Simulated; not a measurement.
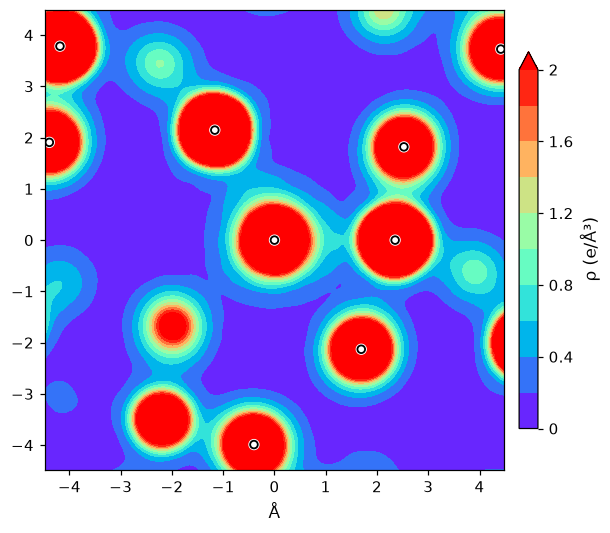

A point defect in TiO2, in a 48-site supercell (relaxed): valence pseudo-density, on a plane through the defect site (centre) and two of its neighbours; periodic copies of the defect may show near the edges. Circles mark nuclei.

Host space group Imma; k mesh 2×2×2, Gaussian smearing of 0.05 eV; spin-polarised. The host cell comes from a database of computed structures, not from a measurement. Periodic copies of the defect are only 6.6 Å apart, so its states may overlap. The defect started at one place with small seeded moments; other sites and spin states weren't tried.

Computed with DFT PBE, scalar-relativistic, plane waves, PAW.

**Which defect is it: an oxygen vacancy, Se on an oxygen site or a titanium vacancy?**

Se on an oxygen site: the site holds an atom whose density differs from that of its host twins. Counted by group, the number of valence electrons is unchanged (the map also holds any semicore shells that the PAW files keep).

Time and hardware: 3 timed runs behind this (inputs of 48 atoms) took 26 s to 23 min of wall time each, on 4 threads of Arm Neoverse N1. Launch command: `dft run input.yaml --threads 4 --pin off --max-ram 10240MiB --backend cpu --events-out ev --progress --plain --runs-dir out`. The machines were shared, and the program was a development build.
